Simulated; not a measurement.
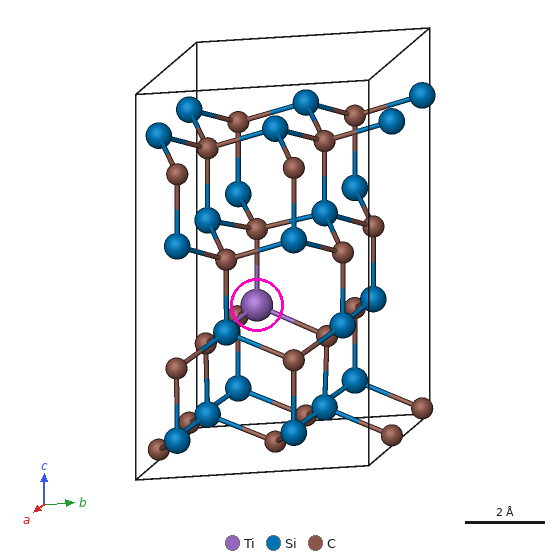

Drawn in the ball-and-stick manner and seen slightly off an axis. Thin lines show the supercell, with boundary atoms drawn in all their periodic places. The host is SiC, in a cell of 32 sites, and the cell is neutral. A ring marks the defect's site.

**Name the defect and give its surroundings.**

Titanium on a silicon site (a substitutional impurity). It is bonded to four C in a tetrahedral arrangement at about 2.0 Å.

Computational set-up: DFT PBEsol, scalar-relativistic, plane waves, PAW, 420 eV cutoff, a 2×2×2 mesh of k-points, Gaussian smearing of 0.01 eV, collinear spins.

**Does a spin moment come with the defect?**

No net moment in this solution.

The atoms were relaxed in the host's cell with the program, DFT PBEsol, scalar-relativistic, plane waves, PAW.

Timing: the PBEsol relaxation behind this (32 atoms in its input) took 46 s of wall time on 4 threads of Intel Xeon at 2.5 GHz (Skylake/Cascade Lake), with a peak memory of 1.4 GiB. The machine was shared with other jobs. The program was a development build.
